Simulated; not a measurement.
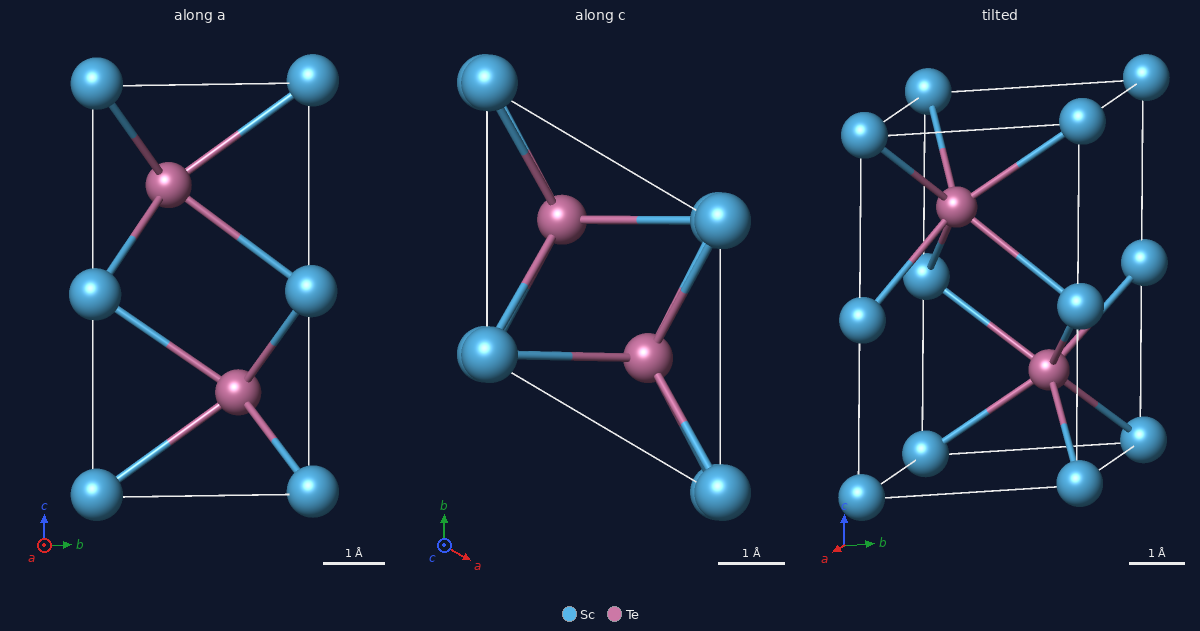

This ball-and-stick model is shown along the a axis, along the c axis and slightly off an axis. Thin lines show the unit cell, with boundary atoms drawn in all their periodic places.

Cell dimensions are a = 4.126 Å, b = 4.139 Å, c = 6.781 Å, α = 88.50°, β = 91.49°, γ = 120.62°.

A stick is drawn for Sc–Te up to 3.59 Å (cut-off distances).

> Count the atoms and give the formula.

ScTe. The cell holds 2 Sc, 2 Te, counting shared atoms by their share.

> What does the coordination shell of Te look like?

Six Sc in a distorted trigonal prismatic arrangement at about 2.8 to 3.0 Å.

> Identify the parent structure behind the distortion.

It is a distorted form of a primitive hexagonal structure, space group P6_3/mmc (No. 194) within 0.45 Å: nickel arsenide (NiAs) type.

The cell started as a structure as deposited in the Crystallography Open Database. The cell was then strained or its atoms displaced on purpose. It went into a calculation with the program.

Timing: the PBE single point behind this (4 atoms in its input) took 6.2 s on 2 threads (processor not recorded). The program was a development build.
